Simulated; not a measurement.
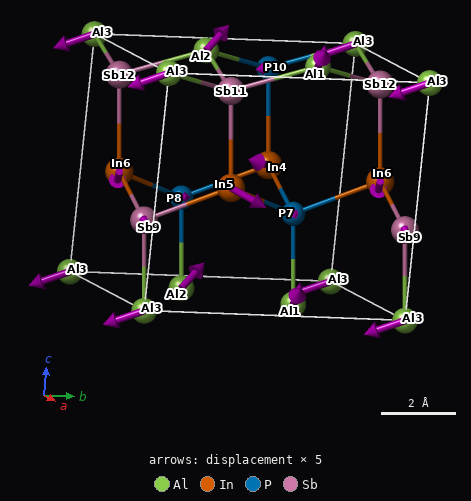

A relaxation of crystalline AlInSbP (set up in P1). The starting structure is drawn; purple arrows show the displacements (the part carried along by the change of the cell is left out), magnified 5 times.

A ball-and-stick model of the cell of the calculation, reduced to other axes, seen slightly off an axis. Lengths and directions refer to the drawn axes.

Case: 3 of 6 Sb sites taken by P, cell and atoms relaxed.

Computed with DFT PBEsol, scalar-relativistic, plane waves, PAW.

Input
```yaml
crystal:
  lattice:
    - [0.0, -7.3513590609, 0.0]
    - [6.3664636991, -3.6756795304, 0.0]
    - [0.0, -2.4504530203, 6.9355254982]
  atoms:
    - { symbol: Al, position: [0.6662539841, 0.6666666667, 0.0012380477] }
    - { symbol: Al, position: [0.3329206508, 0.3333333333, 0.0012380477] }
    - { symbol: Al, position: [0.9995873174, 0.0, 0.0012380477] }
    - { symbol: In, position: [0.1673587795, 0.6666666667, 0.4979236614] }
    - { symbol: In, position: [0.8340254462, 0.3333333333, 0.4979236614] }
    - { symbol: In, position: [0.5006921129, 1.0, 0.4979236614] }
    - { symbol: P, position: [0.7867061733, 0.6666666667, 0.6398814801] }
    - { symbol: P, position: [0.45337284, 0.3333333333, 0.6398814801] }
    - { symbol: Sb, position: [0.1200395066, 0.0, 0.6398814801] }
    - { symbol: P, position: [0.2963477297, 0.6666666667, 0.110956811] }
    - { symbol: Sb, position: [0.9630143963, 0.3333333333, 0.110956811] }
    - { symbol: Sb, position: [0.629681063, 1.0, 0.110956811] }
basis:
  ecutwfc: 420
kpoints:
  mp_grid: { grid: [6, 6, 6] }
hamiltonian:
  xc: pbesol
scf:
  occupations: { method: gaussian, width: 0.01 }
output:
  forces: true
  stress: true
  eigenvalues: true
relax:
  adjacent_minimum: "off"
  f_tol: 0.015
  max_steps: 60
  cell: { stress_tol: 0.15 }
```

Launched with:
```bash
dft run input.yaml --threads 2 --pin off --max-ram 5120MiB --backend cpu --events-out ev --progress --plain --runs-dir out
```

> What happened in the run?

Over 4 accepted moves (5 points after the start) the energy falls by 97.8 meV per atom. The largest force component goes from 1.6 to 0.0071 eV/Å. Pressure: 0.88 GPa at the start and 0.01 GPa at the end. The SCF was repeated once at an unchanged geometry on a basis and grid sized afresh for the cell, which shifted the energy by less than 0.05 meV per atom at most. Al3 moves most relative to the cell: 0.24 Å along [1 −3 −1]. Largest moves by element: Al 0.24 Å, In 0.22 Å, P 0.07 Å, Sb 0.03 Å. The drawn cell changes as follows: a 7.351 → 7.346 Å (−0.1 %), b 7.351 → 7.352 Å (0.0 %), c 7.356 → 7.324 Å (−0.4 %); the volume changes by −0.4 %. Some distances before and after: Al3–P10 2.566 → 2.390 Å, Al2–P10 2.566 → 2.396 Å, In5–Sb9 2.641 → 2.785 Å, In4–Sb9 2.641 → 2.775 Å. Among the angles between lasting bonds that change: Sb9–In5–Sb11 111.9° → 103.8°, P8–Al2–P10 107.3° → 114.9°, Sb11–Al2–Sb12 111.6° → 104.1°. The space group stays P1 (No. 1).

The PBEsol cell relaxation behind this (12 atoms in its input) took 8.3 min of wall time on 2 threads of Intel Xeon Platinum 8488C (Sapphire Rapids), with a peak memory of 2 GiB. The host was shared, and the program was a development build.
